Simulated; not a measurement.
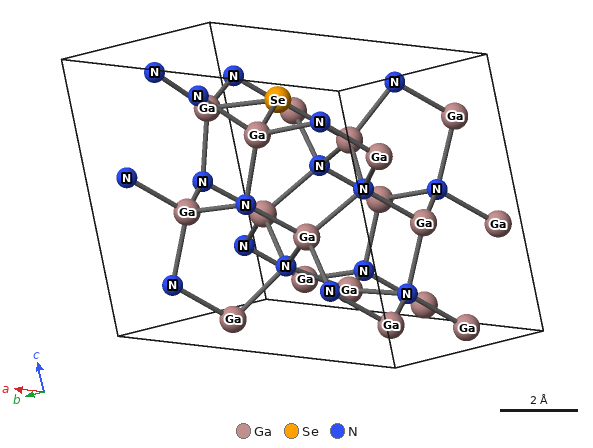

Shown here is a ball-and-stick view of the crystal, taken from a general direction. The frame is the simulation cell; atoms at its boundary are shown with their periodic copies. Cell: a = 7.653 Å, b = 7.653 Å, c = 7.653 Å, α = 78.22°, β = 78.22°, γ = 78.22°.

Describe the crystal.

The solid is Ga18SeN17. It belongs to space group R3m (No. 160) and has a rhombohedral (trigonal R) lattice. With Z = 1, the cell contains 18 Ga, 1 Se, 17 N. The neighbours of Se are four Ga in a tetrahedral arrangement at about 2.3 Å. About every N there are four Ga in a distorted tetrahedral arrangement at about 1.9 to 2.0 Å. The numbers of neighbours within bonding distance are Ga 4. The bonds build a three-dimensional framework.

Origin of the cell: a structure listed in the Materials Project, repeated into a supercell with a point defect put in. The atoms were relaxed in a fixed cell with the program, DFT PBE, scalar-relativistic, plane waves, PAW.

The PBE relaxation behind this (36 atoms in its input) took 24 s (wall time) on 8 threads of Arm Neoverse V1, with a peak memory of 1.3 GiB. The host was shared, and the program was a development build.
